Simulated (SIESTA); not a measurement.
# Ge: 7 runs along one coordinate

System: Ge (2 atoms in the cell).
Method: Kohn-Sham DFT of a periodic cell, LDA, PseudoDojo 0.4 standard, converted to PSML, no spin polarisation (SIESTA 5.4.2).

The 7 runs differ only in the geometry, by an even scaling of the cell at fixed fractional positions. The structure derives from a Materials Project entry.

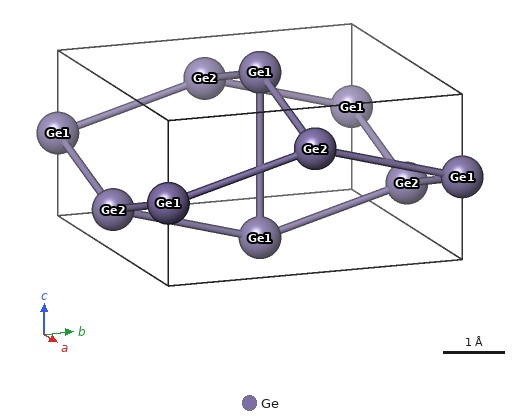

Figure 1. The structure of run 4 (ball-and-stick view of the cell 2 times as large as that of the calculation, set on its symmetry axes, seen slightly off an axis; atoms are numbered from 1 in the order of the input). An atom can appear more than once, as a periodic image.

**Input of run 4**
```
SystemName                      Ge
SystemLabel                     Ge
NumberOfSpecies                 1
NumberOfAtoms                   2
%block ChemicalSpeciesLabel
  1  32 Ge
%endblock ChemicalSpeciesLabel

LatticeConstant                 1.0 Ang
%block LatticeVectors
    -2.5744897190     2.5744897190     1.3974126432
     2.5744897190    -2.5744897190     1.3974126432
     2.5744897190     2.5744897190    -1.3974126432
%endblock LatticeVectors
AtomicCoordinatesFormat         Fractional
%block AtomicCoordinatesAndAtomicSpecies
     0.5000000000     0.5000000000     0.0000000000  1  Ge
     0.2500000000     0.7500000000     0.5000000000  1  Ge
%endblock AtomicCoordinatesAndAtomicSpecies

%block kgrid.MonkhorstPack
   11   0   0  0.0
    0  11   0  0.0
    0   0  11  0.0
%endblock kgrid.MonkhorstPack
XC.Functional                   LDA
XC.Authors                      PW92
PAO.BasisSize                   DZP
PAO.EnergyShift                 0.003 Ry
Mesh.Cutoff                     800 Ry
OccupationFunction              FD
ElectronicTemperature           0.05 eV
MaxSCFIterations                120
SCF.MustConverge                false
SCF.Mixer.Method                Pulay
SCF.Mixer.Weight                0.25
SCF.Mixer.History               8
SCF.DM.Tolerance                5.0e-05
SCF.H.Tolerance                 1.0e-03 eV
WriteForces                     true
Charge.Mulliken                 end
%block PAO.Basis
  Ge 4
  n=4 0 2
    5.960 0.000
  n=4 1 2
    8.098 0.000
  n=3 2 2
    3.189 0.000
  n=4 2 1
    8.098
%endblock PAO.Basis
```

Command:
```bash
siesta Ge.fdf > Ge.out 2>&1
```

Run 2 differs from it as follows:
```diff
-    -2.5744897190     2.5744897190     1.3974126432
-     2.5744897190    -2.5744897190     1.3974126432
-     2.5744897190     2.5744897190    -1.3974126432
+    -2.5396950521     2.5396950521     1.3785263734
+     2.5396950521    -2.5396950521     1.3785263734
+     2.5396950521     2.5396950521    -1.3785263734
```

**Results, with one run withheld**

```tsv
run	volume per atom (Å³)	free energy per atom, from the lowest run given (meV)	pressure (GPa)
1	17.413	9.83	3.75
2	17.783	?	?
3	18.154	0.00	0.65
4	18.524	0.04	−0.66
5	18.895	2.98	−1.86
6	19.265	8.64	−3.00
7	19.636	16.83	−4.07
```

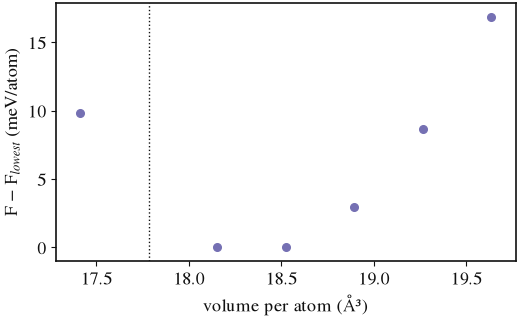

Figure 2. Free energy per atom of the runs given; the dotted line marks run 2.

What should run 2 give?

A cubic polynomial in V^(−2/3) (the Birch–Murnaghan form), fitted to the 6 runs given, misses them by at most 0.02 meV per atom. With x = V^(−2/3) − 0.14233 Å⁻², it reads F = 0.5365 − 1219.7 x + 4.1453e+05 x² − 1.3726e+06 x³ (meV per atom). At run 2 it gives 3.19 meV per atom, and the run itself gives 3.13. The slope of the fit gives a pressure −dF/dV of 2.10 GPa there, and the run prints 2.10 GPa. The fit has its minimum at 18.336 Å³ per atom, where V d²F/dV² gives 65.6 GPa. Cell shape and fractional positions are held, so this is the stiffness under even scaling; the relaxed bulk modulus wasn't computed.

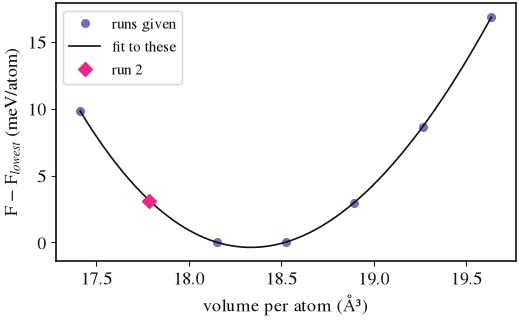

Figure 3. The fit and the withheld run.

**Some lines of the output (run 2)**
```
[...]
outcell: Cell volume (Ang**3)        :     35.5663
stepf: Fermi-Dirac step function
siesta: Etot    =     -4855.198039
siesta: FreeEng =     -4855.205746
        iscf     Eharris(eV)        E_KS(eV)     FreeEng(eV)     dDmax    Ef(eV) dHmax(eV)
siesta: E_KS(eV) =            -4855.2467
siesta: E_KS - E_eggbox =     -4855.2467
siesta: Etot    =     -4855.246680
siesta: FreeEng =     -4855.254415
siesta:         Fermi =      -5.090565
siesta: Cell volume =         35.566261 Ang**3
    Orbital volume contribution        =           2.384401 eV
```

Notes: Points of doubt noted for this run: mulliken charges of long orbitals. With a small basis of atomic orbitals these values can differ much from converged plane-wave results.

Time and hardware: 7 timed runs behind this (LDA single point; inputs of 2 atoms) took 2 to 2.4 min of wall time each (median 2.2 min), on one thread of Arm Neoverse V2. The hosts were shared with other jobs, which can slow a run.
